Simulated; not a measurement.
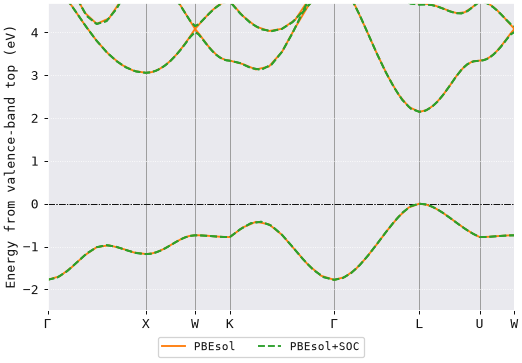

Band structures of rocksalt CsH, space group Fm-3m (No. 225), 2 atoms in the primitive cell (cubic a = 6.376 Å), by two methods on the same cell. Each is counted from its own valence-band top.

> What changes from one method to the other?

The gap hardly changes: PBEsol gives a gap of 2.15 eV along the path and PBEsol+SOC gives a gap of 2.15 eV along the path.

Settings. PBEsol: all-electron LAPW, inner shells corrected to Dirac's equation, no spin polarisation, no spin-orbit coupling, 7×7×7 k mesh, Fermi-Dirac smearing of 0.05 eV. PBEsol+SOC: all-electron LAPW, relativistic spinors, spin-orbit coupling, no magnetisation, 5×5×5 k mesh, Fermi-Dirac smearing of 0.05 eV.

Bands are joined in order of energy. LDA, GGA and most meta-GGA functionals understate gaps.

Wall times with 2 atoms in the input: PBEsol band structure, 4 s; PBEsol band structure with spin-orbit coupling, 22 s. They ran on one thread of Arm Neoverse V1. This isn't a like-for-like benchmark. The hosts were shared with other jobs. The program was a development build.
